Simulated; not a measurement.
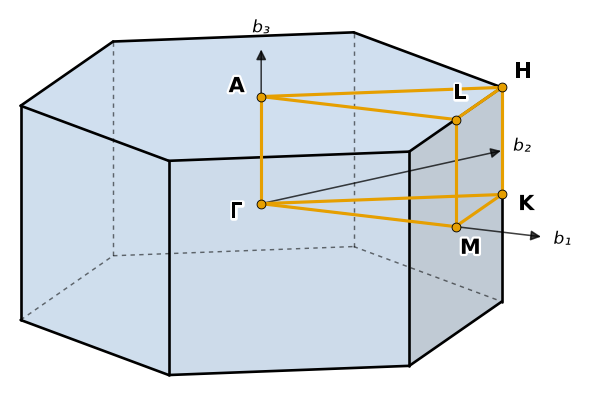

The figure shows the first Brillouin zone with its special points and a band path. Crystal: MgTe, the input geometry of an electronic-structure calculation (not necessarily at equilibrium). Geometry calculated from the standardised cell; symmetry tolerance 0.002 Å.

Labels and path follow the convention of Hinuma et al. (2017), as computed by seekpath; the arrows show the directions of the reciprocal primitive vectors b₁, b₂, b₃.

Question: Name the Bravais lattice of the crystal.

Answer: A primitive hexagonal lattice (hP; extended symbol hP2). The zone is a hexagonal prism in its combinatorial type: 8 faces (6 with 4 edges, 2 with 6 edges), 18 edges, 12 vertices.

Question: In which order does the conventional band path visit the special points?

Answer: Γ–M–K–Γ–A–L–H–A | L–M | H–K

Run time: the PBEsol single point behind this (4 atoms in its input) took 16 s on one thread (processor not recorded). The program was a development build.
